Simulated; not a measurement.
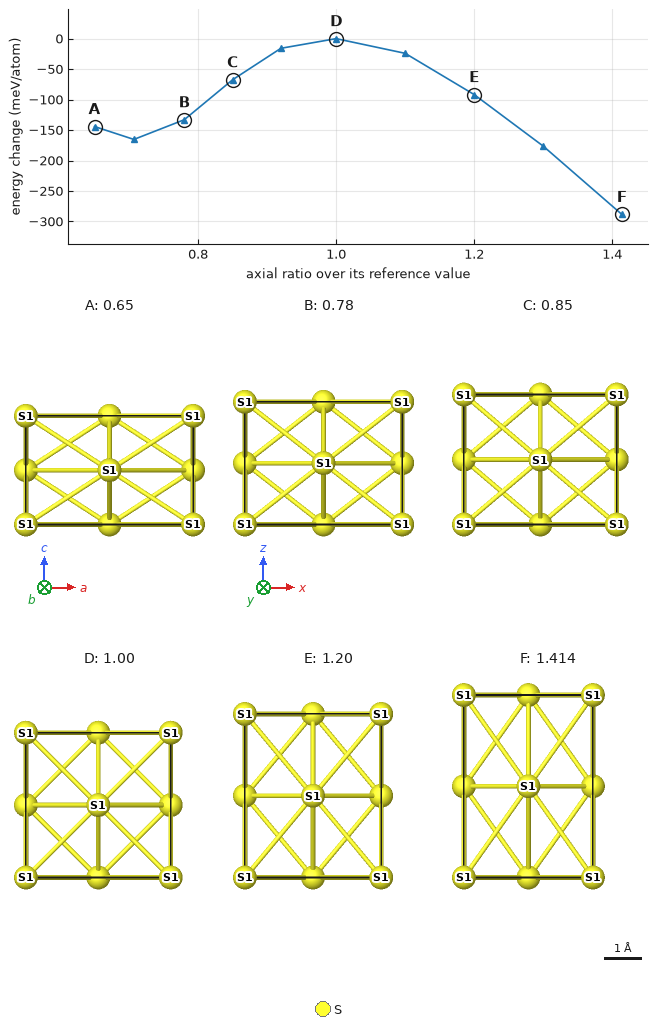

Energy scan for a crystal of S (Fm-3m), in which the ratio of the cell's length along z to its lengths across, counted as 1 for the reference, is changed at fixed volume (a tetragonal or Bain path), with the atoms kept at their fractional coordinates. x, y and z are the Cartesian axes of the input. The lettered frames are marked on the plot. A ball-and-stick model of the conventional cell (4 times the calculation's cell), seen along the b axis. Lengths and directions refer to the drawn axes.

Level of theory: DFT PBEsol, scalar-relativistic, plane waves, PAW. Settings: plane-wave cutoff 420 eV; k-point mesh 22 × 22 × 22; occupations gaussian; smearing width 0.15 eV; no spin polarisation. Energies (free energies at the smearing named) are counted from the cell as listed in its source, which wasn't relaxed.

**What does the scan show?**

The lowest computed point lies at the relative ratio 1.414 (−288.4 meV/atom). Further local minima among the points: 0.707 (−165.4 meV/atom). A local maximum lies at 1.00 (0.0 meV/atom). The energy is still falling at the end of the range, so the minimum along this coordinate lies there or beyond. The unrelaxed reference is under a pressure of −5.2 GPa. The distortion takes the space group from Fm-3m to I4/mmm, except for Im-3m at 0.707. At the relative ratio 1.414 the cell of the drawing goes a 3.989 → 3.554 Å, b 3.989 → 3.554 Å, c 3.989 → 5.025 Å.

Cost: 10 of the runs behind this (PBEsol single point) took 1.9 to 5.1 s of wall time each (median 4.7 s), on one thread (processor not recorded). The program was a development build.
